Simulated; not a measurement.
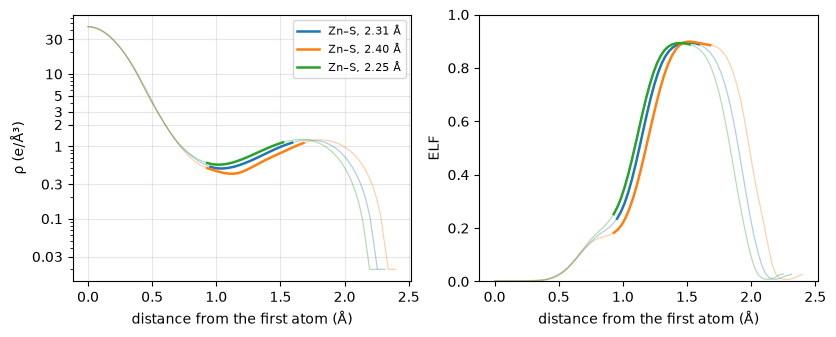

ZnS. Valence pseudo-density and electron localisation function along straight lines between neighbouring atoms. Thin, pale parts lie inside the atomic spheres.

Space group Cmc2₁; changed on purpose from its base cell (strain -0.0400 x Voigt [1, 0, 0, 0, 0, 0], atoms carried along); not relaxed (largest force 0.6 eV/Å); computed pressure about 6 GPa in this cell.

Level of theory: DFT PBE, scalar-relativistic, plane waves, PAW.

Core electrons are frozen (PAW), and the valence fields are smoothed inside the atomic spheres.

What can be read from the curves?

Answer. Zn–S (2.31 Å): ρ is about 0.54 e/Å³ halfway; the ELF peaks at about 0.90 in the valence shell of S, 0.8 Å from its nucleus, and is about 0.55 at the midpoint.
Zn–S (2.40 Å): ρ at the midpoint is about 0.44 e/Å³; the ELF peaks at about 0.90 in the valence shell of S, 0.9 Å from its nucleus, and is about 0.55 at the midpoint.
Zn–S (2.25 Å): ρ is about 0.6 e/Å³ halfway; the ELF peaks at about 0.90 in the valence shell of S, 0.8 Å from its nucleus, and is about 0.55 at the midpoint.

The PBE single point behind this (4 atoms in its input) took 53 s (wall time) on one thread of Intel Xeon at 2.5 GHz (Skylake/Cascade Lake), with a peak memory of 0.5 GiB. Command: `dft run input.yaml --threads 1 --pin off --max-ram 2560MiB --backend cpu --events-out ev --progress --plain --runs-dir out`. The host was shared, and the program was a development build.
